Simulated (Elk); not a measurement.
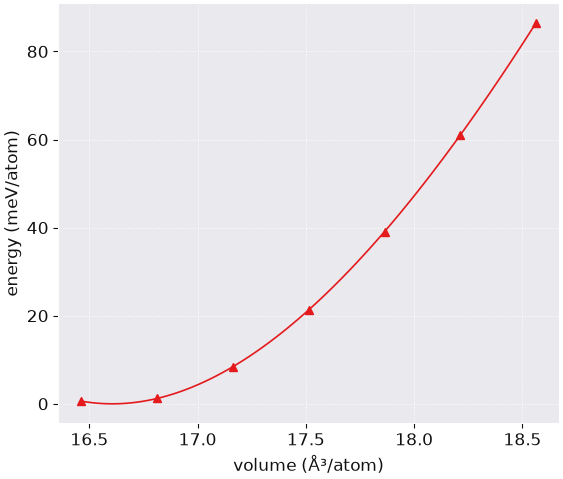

How it was computed, with Elk 11.2.3 (patched build): all-electron LAPW DFT, no spin polarisation; energies at scaled volumes of the given cell, shape and fractions fixed, counted from the fit's minimum, third-order Birch-Murnaghan fit. Level: LDA.

```csv
setting,value
k mesh,8×8×8
occupations,Fermi–Dirac
smearing width,0.05 eV
potentials,APW+lo converged
program settings,rgkmax 10
```

Cell as given: a = 3.272 Å, b = 3.272 Å, c = 3.272 Å, α = 90.00°, β = 90.00°, γ = 90.00°; 2 atoms.

**Figure.** Energy against volume for InPd, space group Pm-3m (No. 221).

A third-order Birch–Murnaghan fit gives V0 = 16.61 Å³/atom, B0 = 156 GPa and B′ = 6.1. The energy rises from 0.60 meV/atom at volume 16.46 Å³/atom to 86.52 meV/atom at 18.56 Å³/atom.

Input file:
```
tasks
  0

xctype
  3

rgkmax
  10.0

gmaxvr
  20.0

lmaxapw
  10

lmaxo
  8

nrmtscf
  1.5

nxlo
  2

lorbcnd
  .true.

nempty
  8

epspot
  1e-06

epsengy
  1e-05

maxscl
  120

stype
  3

swidth
  0.001837466

tforce
  .true.

sppath
  './'

avec
  6.18296614553 0.00000000000 0.00000000000
  0.00000000000 6.18296614553 0.00000000000
  0.00000000000 0.00000000000 6.18296614553

atoms
  2
  'In.in'
  1
  0.0000000000 0.0000000000 0.0000000000   0.000 0.000 0.000
  'Pd.in'
  1
  0.5000000000 0.5000000000 0.5000000000   0.000 0.000 0.000

ngridk
  8 8 8
```

Launched with:
```bash
OMP_NUM_THREADS=2 elk
```

Timing: the LDA equation of state behind this (2 atoms in its input) took 4.5 min on 2 threads of Arm Neoverse V2. The host was shared with other jobs, which can slow a run.
